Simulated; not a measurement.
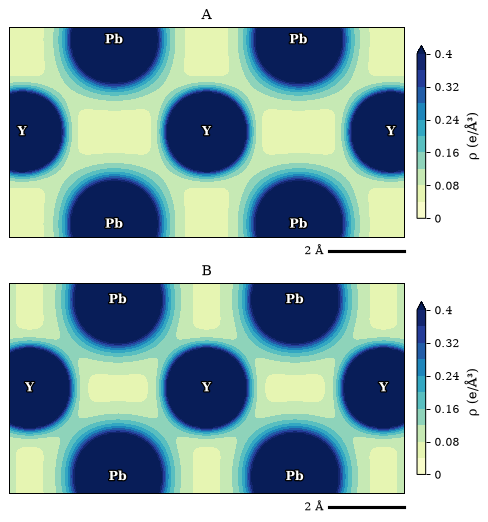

YPb$_{3}$. The valence charge density (pseudo) of two cells that differ in size, on the (100) plane of each (indices in the axes of the calculation cell), at one length scale and on one colour scale: A has 29.6 Å³ an atom and B 26.1.

Level of theory: DFT r2SCAN, scalar-relativistic, plane waves, PAW.

Core electrons are frozen (PAW), and the valence fields are smoothed inside the atomic spheres.

The larger cell:

```xyz
4
Lattice="4.9092 0.0000 0.0000 0.0000 4.9092 0.0000 0.0000 0.0000 4.9092" Properties=species:S:1:pos:R:3 pbc="T T T"
Y     0.0000    0.0000    0.0000
Pb    0.0000    2.4546    2.4546
Pb    2.4546    0.0000    2.4546
Pb    2.4546    2.4546    0.0000
```

The smaller cell: a = 4.711 Å, b = 4.711 Å, c = 4.711 Å, α = 90.00°, β = 90.00°, γ = 90.00°.

What does the compression do to the bonding and the properties?

Answer. From the larger cell to the smaller, Y–Pb goes from 3.47 to 3.33 Å, and the density at its midpoint from 0.12 to 0.15 e/Å³; the pressure goes from −1.5 to 6 GPa.

Two timed runs behind this (r2SCAN single point; inputs of 4 atoms) took 43 s of wall time each, on one thread of Arm Neoverse V1. Launch command: `dft run input.yaml --threads 1 --pin off --max-ram 2560MiB --backend cpu --events-out ev --progress --plain --runs-dir out`. The hosts were shared, so the times are rough. The program was a development build.
